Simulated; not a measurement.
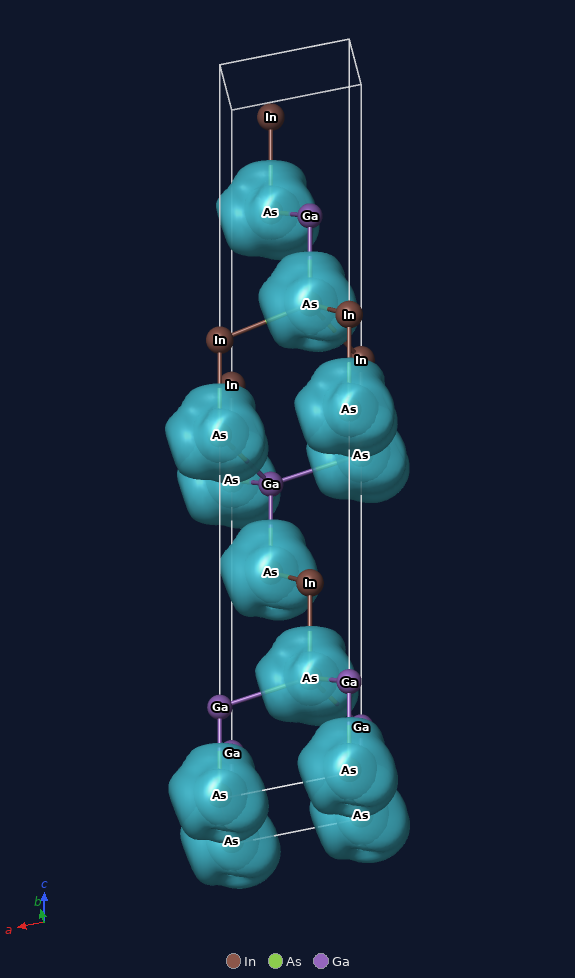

Figure. InGaAs2. Isosurface of the electron localisation function at 0.6 (cyan), seen at an oblique angle. Core shells and regions of very low density are left out. Sticks mark near contacts.

Space group R3m; a cell that goes back to a database of computed crystals (as listed there, or changed since), not necessarily the ambient phase; computed pressure about 4 GPa in this cell.

These are results of Kohn-Sham DFT of a periodic cell, PBE, built-in PAW, not measurements.

Core electrons are frozen (PAW), and the valence fields are smoothed inside the atomic spheres.

The calculation's input:

```
crystal:
  lattice:
    - [2.0712515962, 1.1958376667, 6.7596443202]
    - [-2.0712515962, 1.1958376667, 6.7596443202]
    - [0.0, -2.3916753333, 6.7596443202]
  atoms:
    - { symbol: In, position: [0.624858, 0.624858, 0.624858] }
    - { symbol: As, position: [0.495604, 0.495604, 0.495604] }
    - { symbol: As, position: [0.00475, 0.00475, 0.00475] }
    - { symbol: Ga, position: [0.124789, 0.124789, 0.124789] }
hamiltonian:
  xc: pbe
  pseudopotentials: { kind: paw }
kpoints:
  mp_grid: { grid: [7, 7, 7] }
scf:
  occupations: { method: fermi_dirac, width: 0.05 }
output:
  forces: true
  stress: true
  eigenvalues: true
  write_density: true
  write_potential: true
  elf: true
  volumetric_format: npy
```

Launched as:

```sh
dft run input.yaml --threads 2 --pin off --max-ram 5120MiB --backend cpu --events-out ev --progress --plain --runs-dir out
```

Below, planes, directions and counts refer to the conventional cell (a = 4.14 Å, b = 4.14 Å, c = 20.28 Å, α = 90.00°, β = 90.00°, γ = 120.00°).

Identify the bonds, lone pairs and shells in this picture.

Answer. The surface consists of six regions on As in which the atom's valence shell and bonds are merged, counted in one cell of 12 atoms. Regions shared between cells count once.

Values along some short contacts:
Ga–As (2.43 Å): the ELF peaks at about 0.75 between the atoms: localised, covalent bonding. In–As (2.57 Å): the ELF peaks at about 0.75 between the atoms.

Time and hardware: the PBE single point behind this (4 atoms in its input) needed 4.4 s on 2 threads of Intel Xeon Platinum 8581C (Emerald Rapids), with a peak memory of 0.51 GiB. The host was shared with other jobs. The program was a development build.
